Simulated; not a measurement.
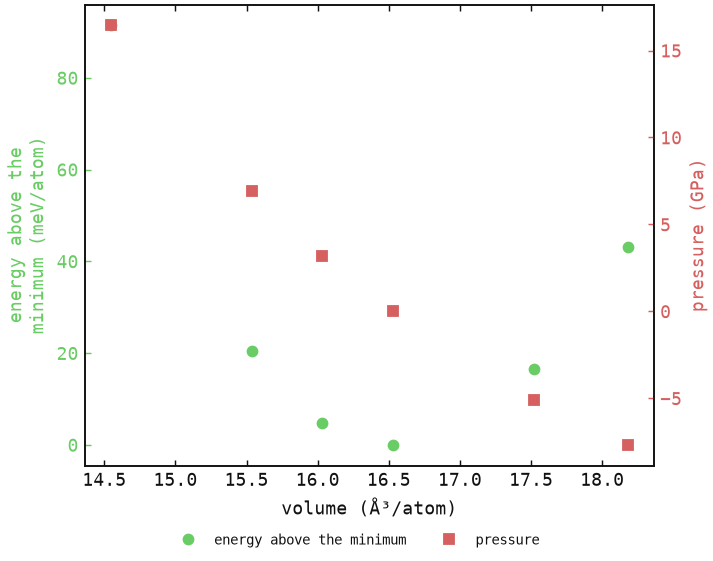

Plotted: energy above the minimum and pressure against volume for ScCu, space group Pm-3m (No. 221).

Cell as given: a = 3.209 Å, b = 3.209 Å, c = 3.209 Å, α = 90.00°, β = 90.00°, γ = 90.00°; 2 atoms.

Calculation: third-order Birch-Murnaghan fit to density functional energies at scaled volumes of the given relaxed cell, shape and atoms relaxed at each volume (as far as symmetry leaves them free); energies count from the fitted minimum; plane waves with PAW datasets, Γ-centred k mesh. Level: PBEsol, no spin polarisation.

| setting | value |
| --- | --- |
| wave cutoff | 420 eV |
| k mesh | 14×14×14 |
| occupations | Gaussian |
| smearing width | 0.1 eV |

The points at volume 15.041 Å³/atom and 17.024 Å³/atom are left out of the plot. What values does the calculation give there?

```csv
volume (Å³/atom),energy above the minimum (meV/atom),pressure (GPa)
15.041,48.6,11.32
17.024,4.4,-2.74
```

Cost: 8 of the runs behind this (inputs of 2 atoms) needed 3.2 to 13 s of wall time each (median 3.4 s), on 1 to 2 threads of Arm Neoverse V2 or Intel Xeon Platinum 8259CL (Skylake/Cascade Lake). The hosts were shared with other jobs. The program was a development build.
